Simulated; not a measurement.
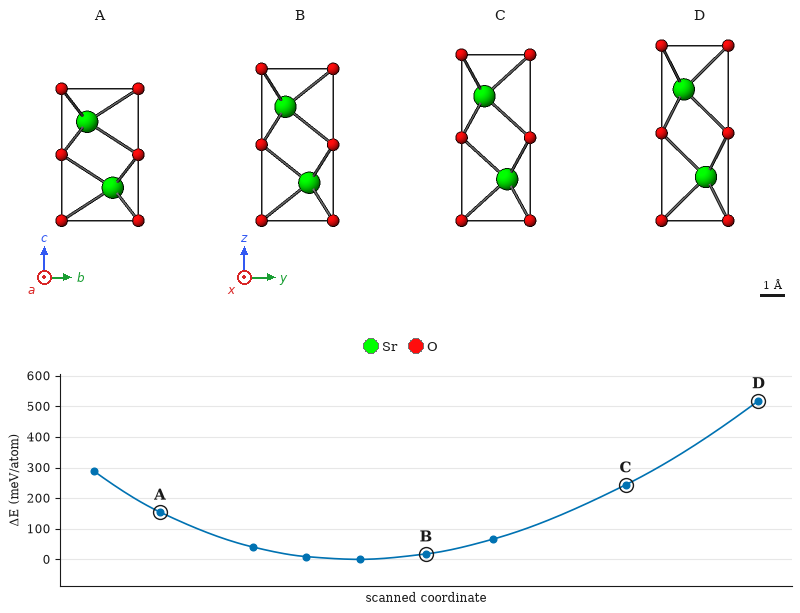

Frames of a one-coordinate scan of a crystal of SrO (P6_3/mmc). x, y and z are the Cartesian axes of the input. The picture is a ball-and-stick view of the cell of the calculation, seen along the a axis.

These are results of an electronic-structure code, DFT PBEsol, scalar-relativistic, plane waves, PAW, not measurements. (plane-wave cutoff 420 eV; k-point mesh 9 × 9 × 4; occupations gaussian; smearing width 0.05 eV; no spin polarisation). Energies (free energies at the smearing named) are counted from the cell as listed in its source, which wasn't relaxed.

### What is being scanned?

The ratio of the cell's length along z to its lengths across, counted as 1 for the reference, is changed at fixed volume (a c/a path), with the atoms kept at their fractional coordinates. In the frames the relative ratio is 0.85 (A), 1.05 (B), 1.20 (C), 1.30 (D). The lowest computed point lies at the relative ratio 1.00 (0 meV/atom). The unrelaxed reference is under a pressure of −2.4 GPa. The distortion keeps the space group P6_3/mmc. At the relative ratio 1.30 the cell of the drawing goes a 3.553 → 3.256 Å, b 3.553 → 3.256 Å, c 6.217 → 7.406 Å.

Timing: 9 of the runs behind this (PBEsol single point; inputs of 4 atoms) needed 2.3 to 3.6 s of wall time each (median 3.1 s), on one thread (processor not recorded). Launch command: `dft run input.yaml --threads 1 --pin off --max-ram 1228MiB --backend cpu --events-out ev --progress --plain --runs-dir out`. The program was a development build.
